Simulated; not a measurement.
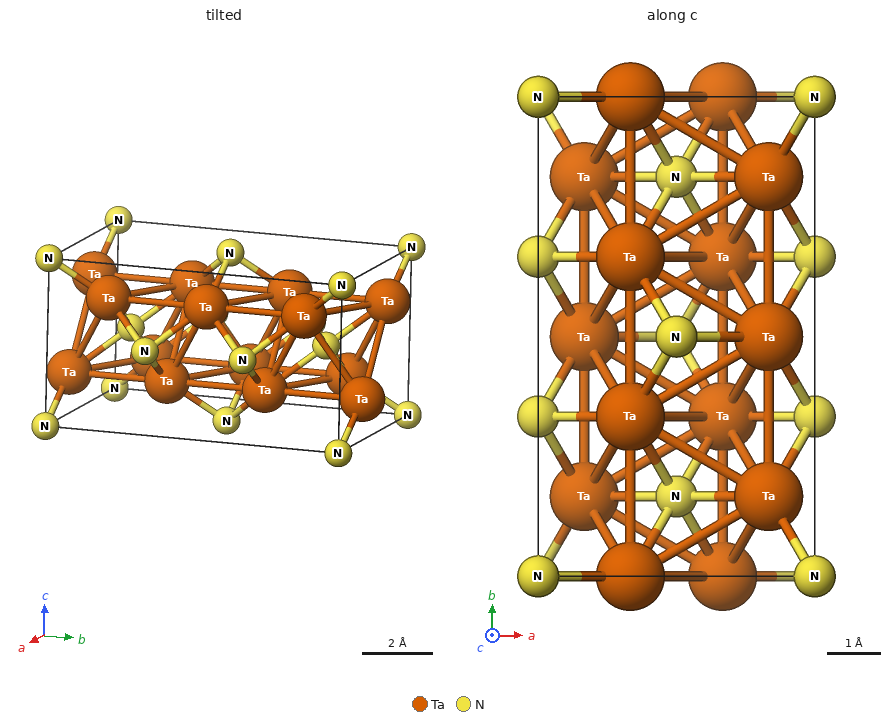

Crystal structure, ball-and-stick style, seen slightly off an axis and along the c axis. The parallelepiped is the conventional unit cell.

The cell is given by a = 5.29 Å, b = 9.16 Å, c = 4.93 Å, α = 90.00°, β = 93.44°, γ = 90.00°.

What is the chemical formula?

Answer. Ta2N. The cell holds 12 Ta, 6 N, counting shared atoms by their share.

Which Bravais lattice does it have?

Answer. Base-centred monoclinic.

Which of the 230 space groups is it?

Answer. C2/m (No. 12), with Ta on 8j, Ta on 4i, N on 4h and N on 2a.

The structure was taken from a structure listed in the Materials Project. The cell was then strained or its atoms displaced on purpose. A calculation with the program used it as input.

The r2SCAN single point behind this (9 atoms in its input) needed 3.2 min (wall time) on 2 threads of Intel Xeon at 2.5 GHz (Skylake/Cascade Lake), with a peak memory of 1.9 GiB. The host was shared with other jobs. The program was a development build.
